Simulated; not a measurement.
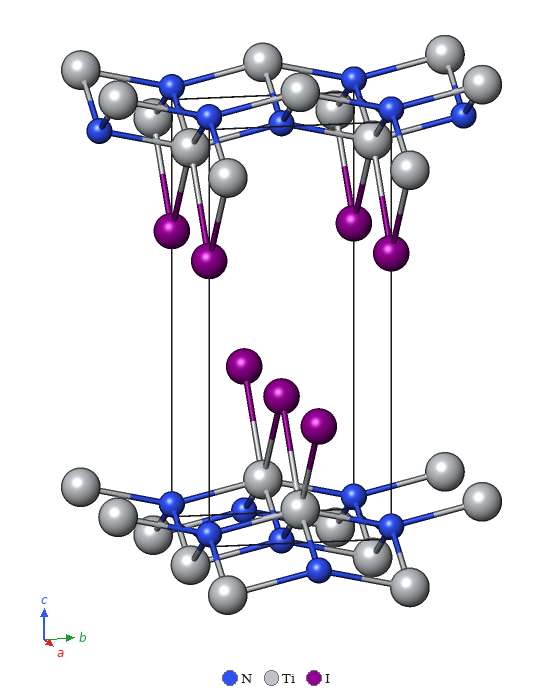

Drawn in the ball-and-stick manner and seen slightly off an axis. The conventional unit cell is drawn as a box. Neighbours across the faces are drawn wherever a bond reaches them. Cell: a = 3.49 Å, b = 3.91 Å, c = 8.88 Å, α = 90.00°, β = 90.00°, γ = 90.00°.

About the cell: it is a structure as deposited in the Crystallography Open Database, scaled to 97.6 % of the listed volume, and it is unrelaxed. It went into a calculation with the program.

### Summary of the structure:

Formula: TiIN. The atoms follow space group Pmmn (No. 59); the Bravais lattice is primitive orthorhombic. Atoms per cell: 6 (2 Ti, 2 I, 2 N). Each N atom is coordinated by four Ti at about 2.0 Å. Ti is coordinated by four N and two I (about 2.0 Å to N, 2.7 Å to I). Each I atom has two Ti in a bent arrangement at about 2.7 Å around it. Some metal-metal contacts may not be counted. The contacts within bonding distance build TiIN layers parallel to (001).

Electronic-structure method: unnamed code, DFT, PAW plane waves, HSE06. Parameters: a kinetic-energy cutoff of 420 eV, k-points about 0.35 Å⁻¹ apart, Fermi-Dirac smearing of 0.011 eV, no spin polarisation.

### Is it conducting or gapped at this level?

A semiconductor at this level, with a gap of 0.81 eV on the k-mesh.

### List the Bader charges.

Ti +2.05 e; I -0.49 e; N -1.56 e.

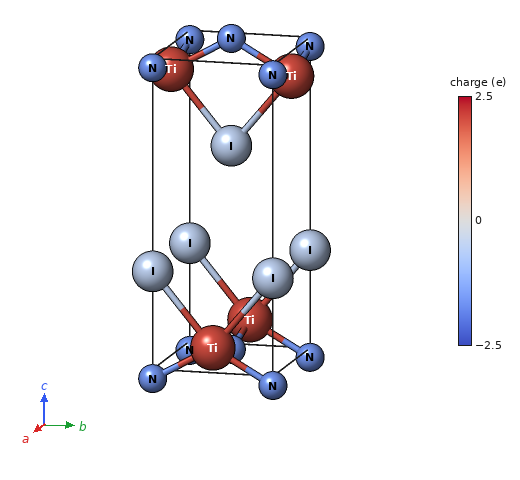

The atoms coloured by those charges. The run's cell of 6 atoms is drawn, so axes and origin can differ from the first picture.

### Is the structure relaxed at this level of theory?

No. The largest force is 0.86 eV/Å, on I. The pressure is 4.1 GPa, so the cell would expand. The stress isn't hydrostatic: its largest component is 6.8 GPa in size.

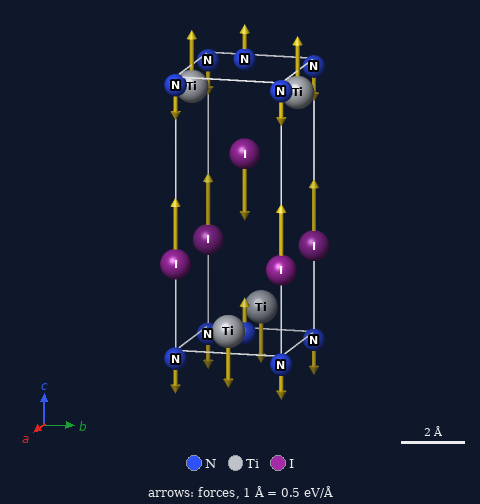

The forces as arrows. The run's cell of 6 atoms is drawn, so axes and origin can differ from the first picture.

Run time: a run of the calculation behind this (6 atoms in its input) took 4.7 min (wall time) on 2 threads of Intel Xeon 6975P-C (Granite Rapids), with a peak memory of 3.7 GiB. Launch command: `dft run input.yaml --threads 2 --pin off --max-ram 5120MiB --backend cpu --events-out ev --progress --plain --runs-dir out`. The host was shared, so the time is rough. The program was a development build.
